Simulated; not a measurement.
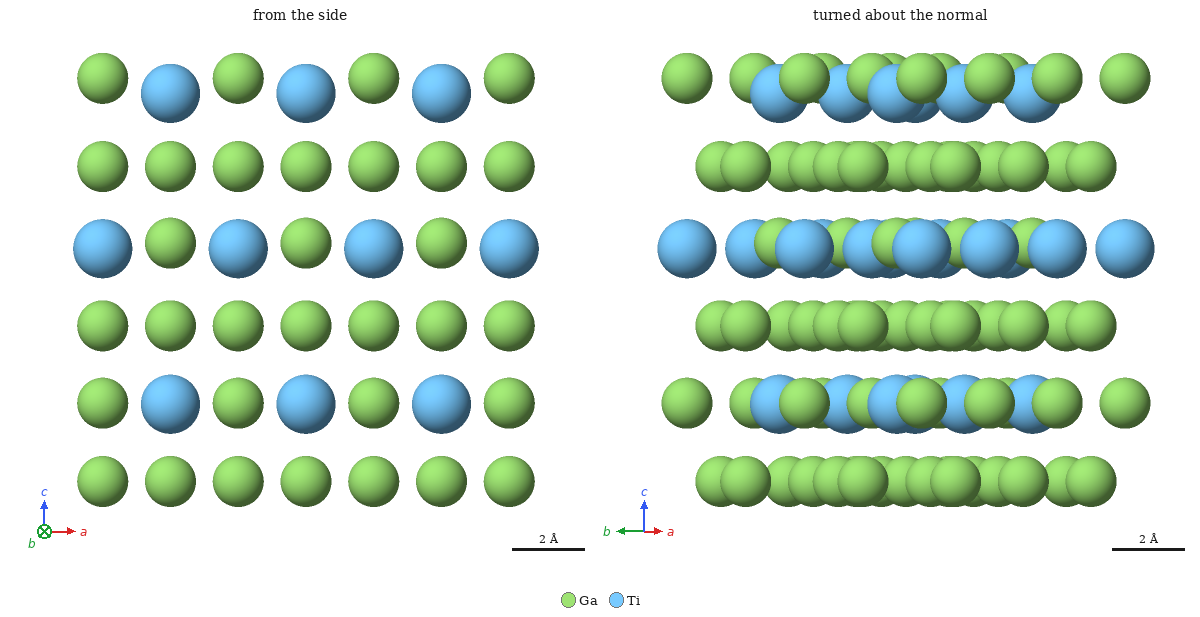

A spheres-only picture of a periodic slab, seen from the side and turned about the normal. The surface normal points up in side views; the vacuum is left out. 3×2 cells are drawn in the plane, with atoms at the edges repeated.

The cell holds 3 Ti, 9 Ga. The slab was cut from bulk TiGa3 (I4/mmm).

Q: How far does the slab extend along the normal?

A: About 11 Å from the lowest to the highest atom.

Q: What is the orientation of the surface?

A: (0 0 1).

Computed with DFT PBE, scalar-relativistic, plane waves, PAW. Settings: 420 eV cutoff, k-points on a 9×9×1 grid, Gaussian smearing of 0.1 eV, no spin polarisation.

Q: Predict the work functions of both surfaces.

A: 4.17 eV at the top and 4.41 eV at the bottom.

Starting structure: a structure based on an entry of the Crystallography Open Database, from which, or from its relaxed cell, a slab was cut. The atoms were relaxed in a fixed cell with DFT PBE, scalar-relativistic, plane waves, PAW.

Timing: the PBE relaxation behind this (12 atoms in its input) took 3.3 min (wall time) on one thread (processor not recorded). The program was a development build.
